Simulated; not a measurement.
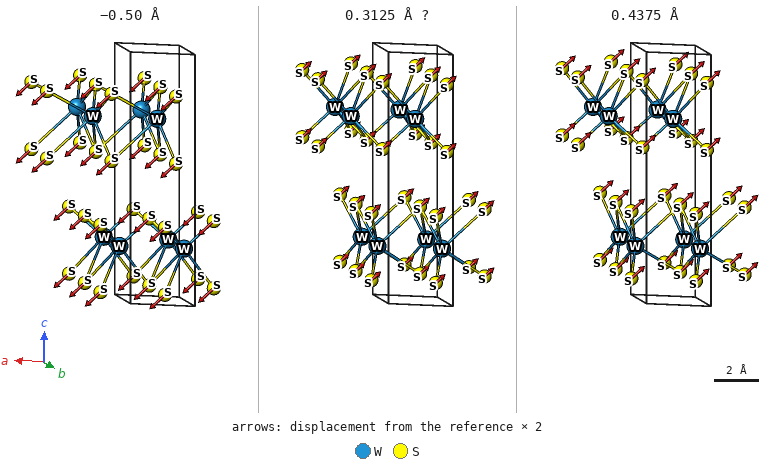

Energy scan for a crystal of WS₂ (P6_3/mmc), in which the whole S sublattice is shifted rigidly, towards the nearest copy of atom 2 (W) at 2.389 Å, all else fixed. A ball-and-stick model of the cell of the calculation, repeated 2 × 2 × 1 with one cell outlined, seen from a free direction. Red arrows: displacements from the reference.

Level of theory: DFT PBEsol+D3(BJ), scalar-relativistic, plane waves, PAW. (plane-wave cutoff 420 eV; k-point mesh 12 × 12 × 4; occupations gaussian; smearing width 0.05 eV; no spin polarisation). Energies (free energies at the smearing named) are counted from the relaxed crystal.

```tsv
displacement (Å)	energy change (eV/cell)
−0.5000	7.29
−0.2500	1.74
0.0000	0.00
0.0625	0.11
0.1250	0.43
0.1875	0.97
0.3125	?
0.3750	4.00
0.4375	5.51
```

Question: Fill in the missing row.

Answer: A straight line between the two neighbours gives 2.99 eV/cell. A cubic through the four nearest rows (0.1250, 0.1875, 0.3750, 0.4375) gives, with Lagrange weights, (−0.2000)(0.43) + (0.5000)(0.97) + (1.0000)(4.00) + (−0.3000)(5.51) = 2.75 eV/cell. The calculation gives 2.75 eV/cell, so the cubic is right to the digits shown and the straight line 0.24 eV/cell too high, as the curve bends upwards here.

The whole profile:

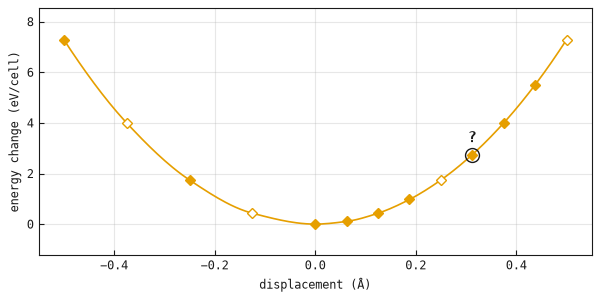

Run times: 9 of the runs behind this (PBEsol+D3(BJ) single point; inputs of 6 atoms) took 11 to 47 s of wall time each (median 35 s), on one thread of Intel Xeon Platinum 8259CL (Skylake/Cascade Lake). Launch command: `dft run input.yaml --threads 1 --pin off --max-ram 2560MiB --backend cpu --events-out ev --progress --plain --runs-dir out`. The hosts were shared, and the program was a development build.
